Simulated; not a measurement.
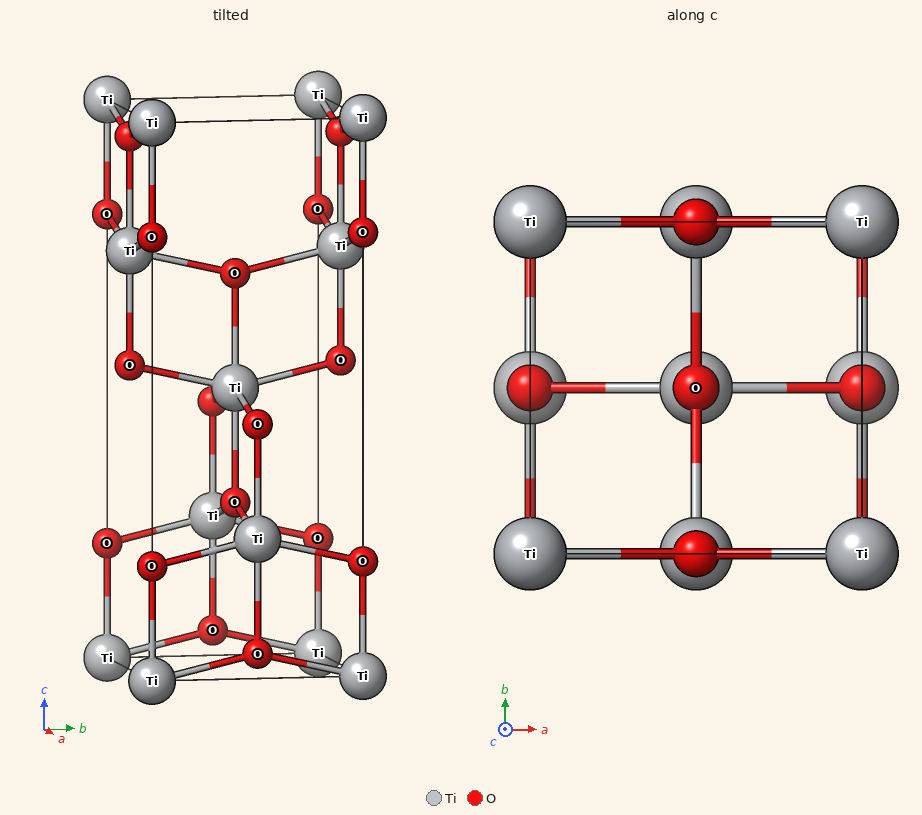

Shown here is a ball-and-stick view of the crystal, taken slightly off an axis and along the c axis. The outline marks the conventional unit cell.

TiO2, anatase, space group I4_1/amd (No. 141), a = 3.738 Å, b = 3.738 Å, c = 9.738 Å, α = 90.00°, β = 90.00°, γ = 90.00°. The structure comes from a structure listed in the Materials Project. The cell was then strained or its atoms displaced on purpose. It was run through an electronic-structure code as a DFT input.

This one geometry was computed with an electronic-structure code (DFT, plane waves, PAW) at three levels of theory: HSE06, r2SCAN and PBE. It was relaxed with r2SCAN and then strained.

Which level gives the highest pressure at this volume, and what does that say about its equilibrium volume?

Highest: PBE (6.7 GPa), which points to the largest equilibrium volume. Lowest, with the smallest volume: HSE06 (-0.5 GPa). Levels within 0.5 GPa of each other can't be told apart.

How does the band gap change with the level of theory?

PBE: a gap of 2.25 eV, indirect; r2SCAN: a gap of 2.64 eV, indirect; HSE06: a gap of 3.76 eV, indirect.

Collect the results in a table.

| level | cutoff (eV) | k-mesh of the run's cell | gap (eV) | pressure (GPa) |
| --- | --- | --- | --- | --- |
| HSE06 | 420 | 4×4×4 | 3.76 | -0.5 |
| r2SCAN | 500 | 8×8×8 | 2.64 | 2.1 |
| PBE | 420 | 8×8×8 | 2.25 | 6.7 |

Gaps are taken on the k-mesh, the band path or extra points of each run.

Wall time of the runs with 6 atoms in the input: PBE single point, 4.3 s; r2SCAN single point, 12 s; HSE06 single point, 53 s. They ran on 4 threads of Arm Neoverse V2. Launch command: `dft run input.yaml --threads 4 --pin off --max-ram 4608MiB --backend cpu --events-out ev --progress --plain --runs-dir out`. Each time covers all that its run computed. The hosts were shared with other jobs. The program was a development build.
